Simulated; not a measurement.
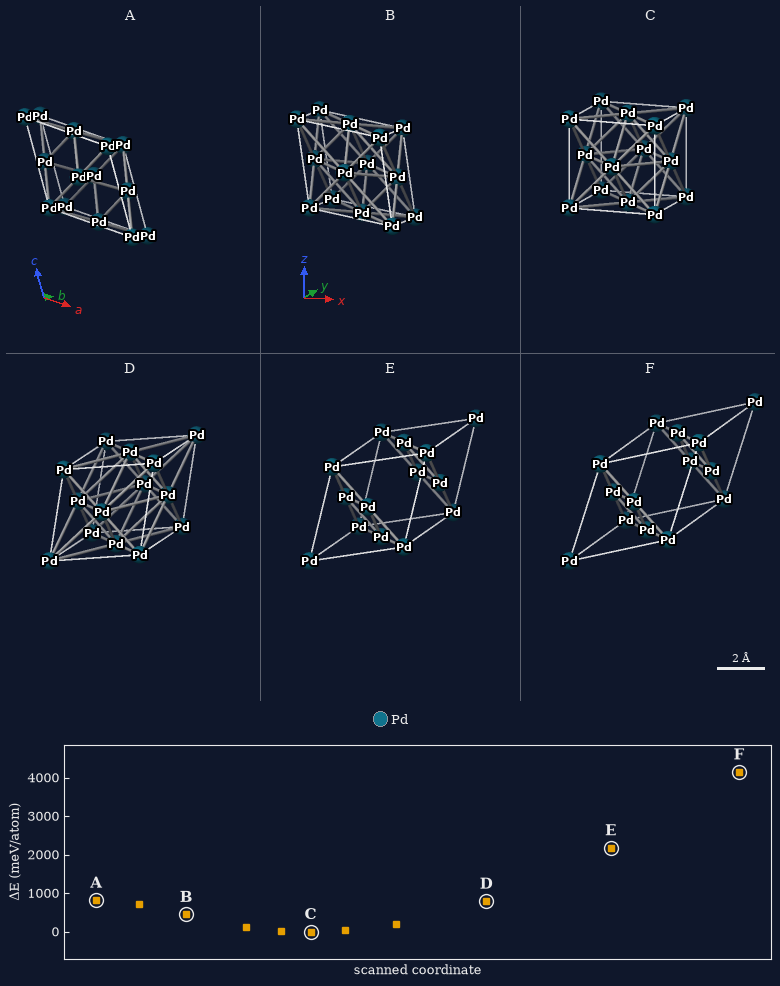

A scan of solid Pd (Fm-3m) along one coordinate. x, y and z are the Cartesian axes of the input. The picture is a ball-and-stick view of the conventional cell (4 times the calculation's cell), seen slightly off an axis. Lengths and directions refer to the drawn axes.

The calculation used an electronic-structure code, DFT PBE, scalar-relativistic, plane waves, PAW. (plane-wave cutoff 420 eV; k-point mesh 24 × 24 × 24; occupations gaussian; smearing width 0.15 eV; no spin polarisation). Energies (free energies at the smearing named) are counted from the cell as listed in its source, which wasn't relaxed.

> What is being scanned?

The ratio of the cell's length along [111] to its lengths across, counted as 1 for the reference, is changed at fixed volume (a trigonal path), with the atoms kept at their fractional coordinates. In the frames the relative ratio is 0.50 (A), 0.71 (B), 1.00 (C), 1.41 (D), 1.70 (E), 2.00 (F). The lowest computed point lies at the relative ratio 1.00 (0 meV/atom). The end points stand at 816 meV/atom (0.50) and 4146 meV/atom (2.00). The unrelaxed reference is under a pressure of 7.7 GPa. The distortion takes the space group from Fm-3m to R-3m, except for Pm-3m at 0.50. At the relative ratio 2.00 the cell of the drawing goes a 3.890 → 4.366 Å, b 3.890 → 4.366 Å, c 3.890 → 4.366 Å, α 90.0° → 60.0°, β 90.0° → 60.0°, γ 90.0° → 60.0°.

Timing: 11 of the runs behind this (PBE single point) took 4 to 16 s of wall time each (median 14 s), on one thread of Arm Neoverse V1. Launch command: `dft run input.yaml --threads 1 --pin off --max-ram 2560MiB --backend cpu --events-out ev --progress --plain --runs-dir out`. The hosts were shared, so the times are rough. The program was a development build.
